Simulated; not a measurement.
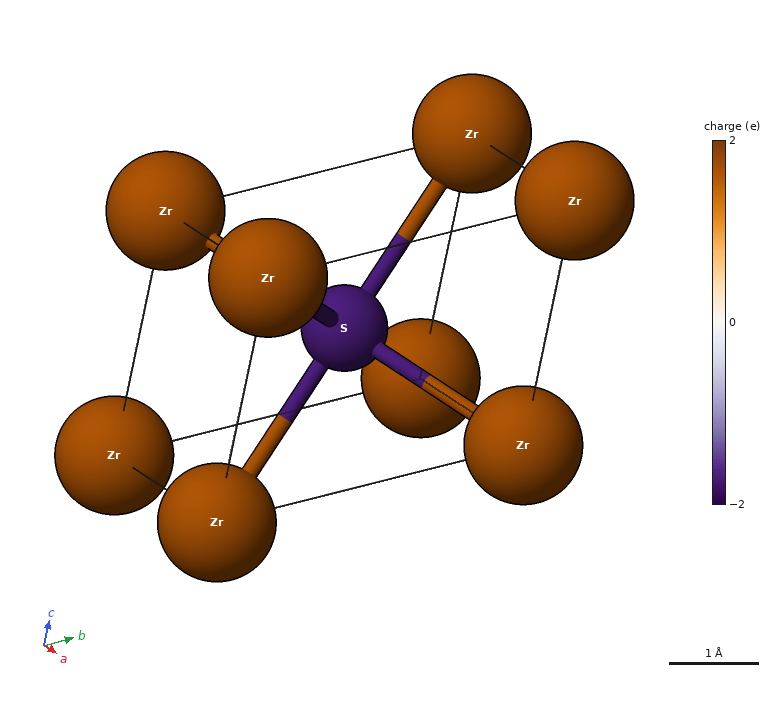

We look at a ball-and-stick model of the crystal slightly off an axis. The parallelepiped is the simulation cell. The atoms of this ZrS cell are coloured by their Bader charge.

Computational set-up: DFT r2SCAN, scalar-relativistic, plane waves, PAW, a kinetic-energy cutoff of 500 eV, the zone sampled with 14×14×14 points, Gaussian smearing of 0.1 eV, no spin polarisation.

Which element is the most positive, and which the most negative?

Most positive: Zr; most negative: S. Charges: about Zr +1.7 e; S -1.7 e.

The model was built from a structure as deposited in the Crystallography Open Database. Earlier steps of the study may have refined or changed the cell and positions. It was run through an electronic-structure code as a DFT input.

Run time: a run of the r2SCAN single point behind this (2 atoms in its input) took 28 s (wall time) on one thread of Arm Neoverse V1. The host was shared, and the program was a development build.
